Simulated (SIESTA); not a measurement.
**Energy of La$_{2}$O$_{3}$ along an even scaling of the cell**

System: La$_{2}$O$_{3}$ (P-3m1, 5 atoms in the cell).
Method: Kohn-Sham DFT of a periodic cell, LDA, PseudoDojo 0.4 standard, converted to PSML, no spin polarisation (SIESTA 5.4.2).

The 7 runs differ only in the geometry, by an even scaling of the cell at fixed fractional positions. The structure derives from a Materials Project entry.

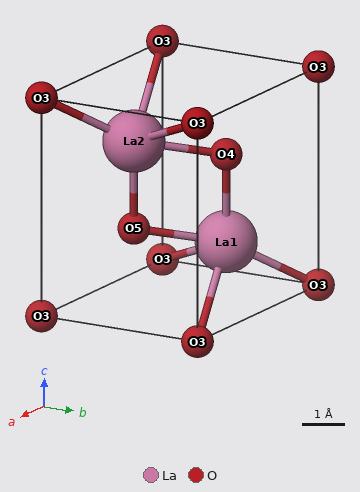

Figure 1. The structure of run 4 (ball-and-stick view of the cell of the calculation, seen at an oblique angle; atoms are numbered from 1 in the order of the input). An atom can appear more than once, as a periodic image.

### Input of run 4
```
SystemName                      La2O3
SystemLabel                     La2O3
NumberOfSpecies                 2
NumberOfAtoms                   5
%block ChemicalSpeciesLabel
  1  57 La
  2   8 O
%endblock ChemicalSpeciesLabel

LatticeConstant                 1.0 Ang
%block LatticeVectors
     3.9307778780     0.0000000000     0.0000000000
    -1.9653889390     3.4041534990     0.0000000000
     0.0000000000     0.0000000000     6.1119535200
%endblock LatticeVectors
AtomicCoordinatesFormat         Fractional
%block AtomicCoordinatesAndAtomicSpecies
     0.3333333333     0.6666666667     0.2462356800  1  La
     0.6666666667     0.3333333333     0.7537643200  1  La
     0.0000000000     0.0000000000     0.0000000000  2  O
     0.3333333333     0.6666666667     0.6458906500  2  O
     0.6666666667     0.3333333333     0.3541093500  2  O
%endblock AtomicCoordinatesAndAtomicSpecies

%block kgrid.MonkhorstPack
    6   0   0  0.0
    0   6   0  0.0
    0   0   4  0.0
%endblock kgrid.MonkhorstPack
XC.Functional                   LDA
XC.Authors                      PW92
PAO.BasisSize                   DZP
PAO.EnergyShift                 0.003 Ry
Mesh.Cutoff                     800 Ry
OccupationFunction              FD
ElectronicTemperature           0.05 eV
MaxSCFIterations                120
SCF.MustConverge                false
SCF.Mixer.Method                Pulay
SCF.Mixer.Weight                0.25
SCF.Mixer.History               8
SCF.DM.Tolerance                5.0e-05
SCF.H.Tolerance                 1.0e-03 eV
WriteForces                     true
Charge.Mulliken                 end
%block PAO.Basis
  La 5
  n=5 0 2
    4.197 0.000
  n=6 0 2
    9.500 0.000
  n=5 1 2
    4.957 0.000
  n=6 1 1
    9.500
  n=5 2 2
    8.463 0.000
%endblock PAO.Basis
```

Command:
```bash
siesta < La2O3.fdf > La2O3.out 2>&1
```

Lattice vectors (Å) and fractional positions of run 4:
```
   3.930778    0.000000    0.000000
  -1.965389    3.404153    0.000000
   0.000000    0.000000    6.111954
La  0.333333  0.666667  0.246236
La  0.666667  0.333333  0.753764
O   0.000000  0.000000  0.000000
O   0.333333  0.666667  0.645891
O   0.666667  0.333333  0.354109
```

Run 2 differs from it as follows:
```diff
-     3.9307778780     0.0000000000     0.0000000000
-    -1.9653889390     3.4041534990     0.0000000000
-     0.0000000000     0.0000000000     6.1119535200
+     3.8776527457     0.0000000000     0.0000000000
+    -1.9388263728     3.3581457848     0.0000000000
+     0.0000000000     0.0000000000     6.0293494275
```

### Results, with one run withheld

| run | volume per atom (Å³) | free energy per atom, from the lowest run given (meV) | pressure (GPa) | gap on the mesh (eV) |
| --- | --- | --- | --- | --- |
| 1 | 15.375 | 35.58 | 11.38 | 3.59 |
| 2 | 15.703 | ? | ? | ? |
| 3 | 16.030 | 4.82 | 4.01 | 3.61 |
| 4 | 16.357 | 0.00 | 0.78 | 3.59 |
| 5 | 16.684 | 1.38 | −2.05 | 3.56 |
| 6 | 17.011 | 8.23 | −4.62 | 3.53 |
| 7 | 17.338 | 20.10 | −6.93 | 3.50 |

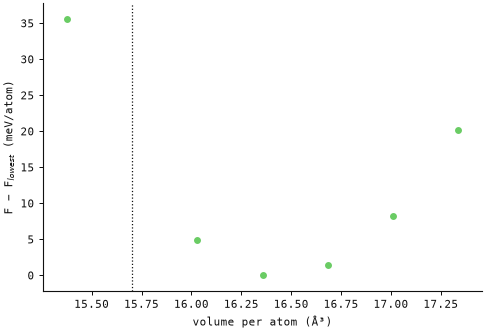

Figure 2. Free energy per atom of the runs given; the dotted line marks run 2.

Estimate the energy of run 2 from the others.

A cubic polynomial in V^(−2/3) (the Birch–Murnaghan form), fitted to the 6 runs given, misses them by at most 0.02 meV per atom. With x = V^(−2/3) − 0.15464 Å⁻², it reads F = −0.19401 + 2.2674 x + 7.0874e+05 x² + 3.7725e+05 x³ (meV per atom). At run 2 it gives 16.39 meV per atom, and the run itself gives 16.47. The slope of the fit gives a pressure −dF/dV of 7.46 GPa there, and the run prints 7.46 GPa. The fit has its minimum at 16.445 Å³ per atom, where V d²F/dV² gives 147 GPa. Cell shape and fractional positions are held, so this is the stiffness under even scaling; the relaxed bulk modulus wasn't computed. The gap on the mesh lies between 3.50 eV (run 7) and 3.61 eV (run 3); run 2 has 3.60 eV. These are gaps of this functional on this mesh, which can miss the band edges; they aren't the measured gap.

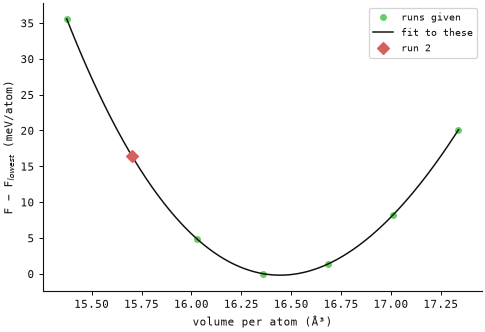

Figure 3. The fit and the withheld run.

### Some lines of the output (run 2)
```
[...]
outcell: Cell volume (Ang**3)        :     78.5125
stepf: Fermi-Dirac step function
siesta: Etot    =     -3252.194341
siesta: FreeEng =     -3252.194341
        iscf     Eharris(eV)        E_KS(eV)     FreeEng(eV)     dDmax    Ef(eV) dHmax(eV)
siesta: E_KS(eV) =            -3262.7589
siesta: E_KS - E_eggbox =     -3262.7589
siesta: Etot    =     -3262.758938
siesta: FreeEng =     -3262.758938
siesta:         Fermi =      -7.319141
siesta: Cell volume =         78.512519 Ang**3
    Orbital volume contribution        =           5.663581 eV
```

Notes on the run: xc_check: WARNING: Pseudopotential generated with GGA PBE functional. Points of doubt noted for this run: mulliken charges of long orbitals. With a small basis of atomic orbitals these values can differ much from converged plane-wave results.

Run times: 7 timed runs behind this (LDA single point; inputs of 5 atoms) took 4.8 to 6.3 min of wall time each (median 5.5 min), on one thread of Intel Xeon at 2.5 GHz (Skylake/Cascade Lake). The hosts were shared, so the times are rough.
